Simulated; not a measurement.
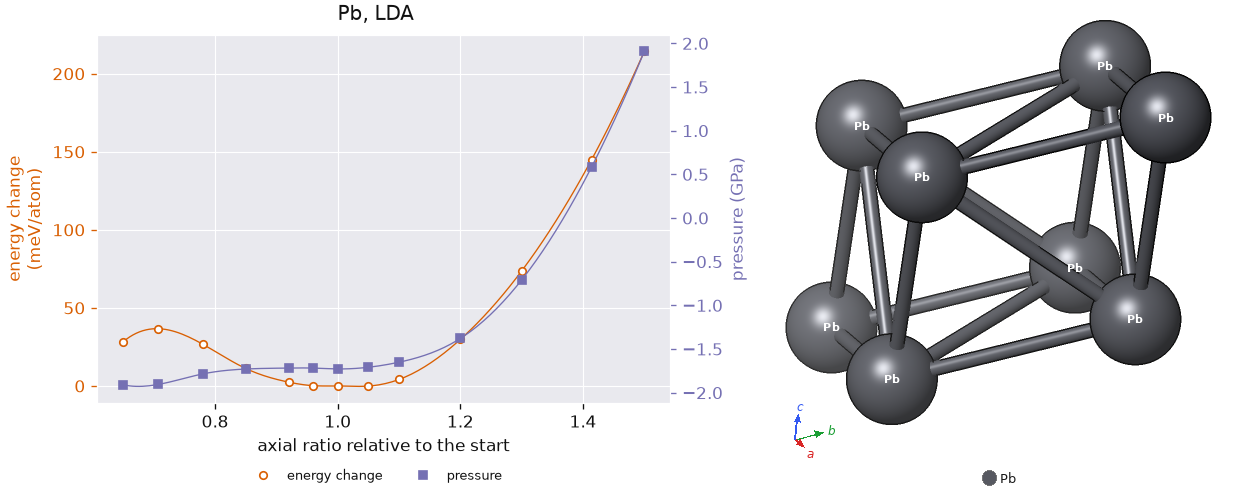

The picture above shows the energy change and pressure against relative axial ratio for Pb, space group Fm-3m (No. 225). The cell is drawn beside the plot.

Cell as given: a = 3.493 Å, b = 3.493 Å, c = 3.493 Å, α = 60.00°, β = 60.00°, γ = 60.00°; 1 atom.

Computed with an electronic-structure code: deformation of a crystal at fixed volume, lengths along the axis scaled against those across it, fractional coordinates fixed, by plane-wave density functional theory with PAW datasets, free energies less that of the undisturbed cell, pressure positive in compression; scalar-relativistic. Level: LDA, no spin polarisation.

```json
{"setting": "wave cutoff", "value": "420 eV"}
{"setting": "k mesh", "value": "18×18×18"}
{"setting": "occupations", "value": "Gaussian"}
{"setting": "smearing width", "value": "0.15 eV"}
{"setting": "k shift", "value": "(0, 0, 0) (mesh steps)"}
{"setting": "start", "value": "as given"}
{"setting": "path", "value": "tetragonal"}
{"setting": "axis direction", "value": "(0, 0, 1) (Cartesian unit vector)"}
```

The numbers behind the figure:

| axial ratio relative to the start | energy change (meV/atom) | pressure (GPa) |
| --- | --- | --- |
| 0.650 | 28 | −1.910 |
| 0.707 | 37 | −1.906 |
| 0.780 | 27 | −1.785 |
| 0.850 | 11 | −1.729 |
| 0.920 | 2 | −1.718 |
| 0.960 | 0 | −1.718 |
| 1.000 | 0 | −1.728 |
| 1.050 | 0 | −1.709 |
| 1.100 | 4 | −1.651 |
| 1.200 | 30 | −1.379 |
| 1.300 | 74 | −0.709 |
| 1.414 | 145 | 0.584 |
| 1.500 | 214 | 1.907 |

Caveats: reference crystal is not relaxed.

Timing: 13 of the runs behind this (LDA single point) took 1.8 to 5.3 s of wall time each (median 4.3 s), on one thread (processor not recorded). The program was a development build.
